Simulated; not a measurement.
FeCo

```
Fe Co
1.0
     2.84488    0.00000    0.00000
     0.00000    2.84488    0.00000
     0.00000    0.00000    2.84488
Fe Co
1 1
Direct
  0.50000 0.50000 0.50000
  0.00000 0.00000 0.00000
```

Space group Pm-3m; spin-polarised.

Computed with DFT PBE, scalar-relativistic, plane waves, PAW.

Q: Predict the valence pseudo-density, electron localisation function and spin density between the atoms.

A: Fe–Co (2.46 Å): ρ is about 0.35 e/Å³ halfway; the ELF is about 0.25 at the midpoint (no localised pair shows between them).
The largest spin moments sit on Fe: +2.8 μB; Co: +1.8 μB in one cell of 2 atoms: parallel main moments (a ferromagnetic arrangement) in this solution. The cell of the calculation (2 atoms) carries 4.5 μB of net spin moment.

Q: Does the calculation make it a metal, or give it a gap?

A: It is metallic or semimetallic at this level of theory: no gap opens.

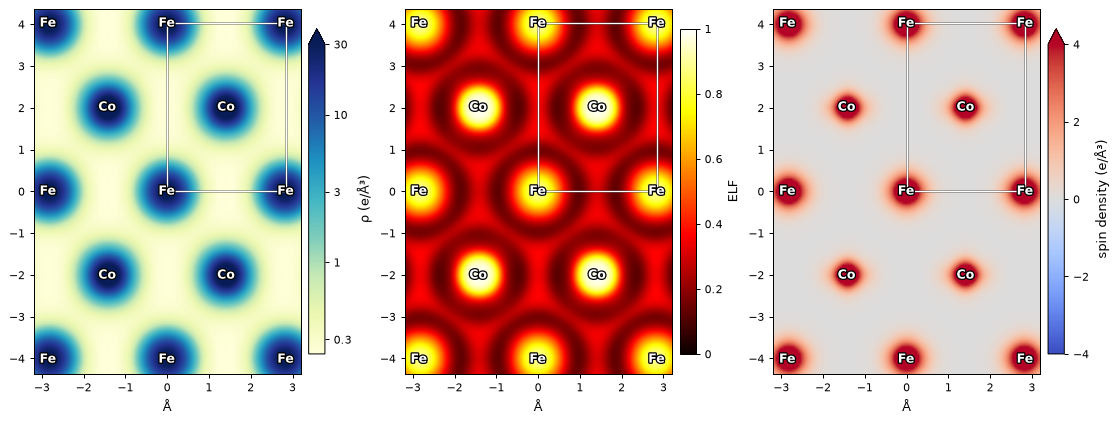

Computed valence pseudo-density, electron localisation function and spin density on the (011) plane of the conventional cell, in this order. 

Core electrons are frozen (PAW), and the valence fields are smoothed inside the atomic spheres.

Run time: a run of the PBE cell relaxation behind this (2 atoms in its input) took 45 s of wall time on one thread of Arm Neoverse V1. Command: `dft run input.yaml --threads 1 --pin off --max-ram 2560MiB --backend cpu --events-out ev --progress --plain --runs-dir out`. The host was shared with other jobs. The program was a development build.
